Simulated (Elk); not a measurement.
Read the following structure.

```
Li Pd
1.0
     2.80372    0.00000    0.00000
    -1.40186    2.42809    0.00000
     0.00000    0.00000    4.18496
Li Pd
1 1
Cartesian
  0.0000 0.0000 0.0000
  0.0000 1.6187 2.0925
```

> Summarise the structure in words.

The structure is one of LiPd. Space group: P-6m2 (No. 187). Lattice: primitive hexagonal. The cell has 2 atoms, namely 1 Li, 1 Pd. Li is coordinated by six Li and six Pd in an anticuboctahedral arrangement (2.80 Å to Li, 2.65 Å to Pd). Pd is coordinated by six Li and six Pd in an anticuboctahedral arrangement (2.65 Å to Li, 2.80 Å to Pd). The bonds build a three-dimensional framework.

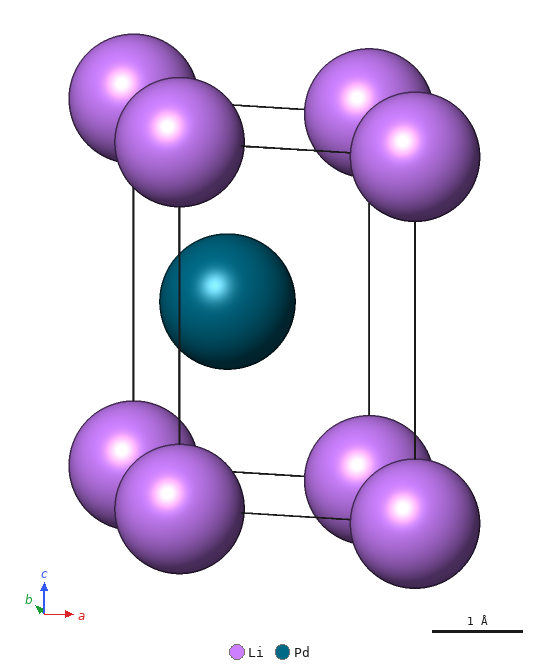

A spheres-only picture of a crystal structure, seen slightly off an axis. The frame is the conventional unit cell; atoms at its boundary are shown with their periodic copies. Colours: lithium purple, palladium blue.

Starting structure: a structure as deposited in the Crystallography Open Database. The cell was then strained or its atoms displaced on purpose. Elk was used for an electronic-structure calculation on it.

Run time: the Elk run behind this (2 atoms in its input) needed 5.5 min of wall time on one thread of Arm Neoverse V2. Launch command: `OMP_NUM_THREADS=1 elk`. The host was shared with other jobs.
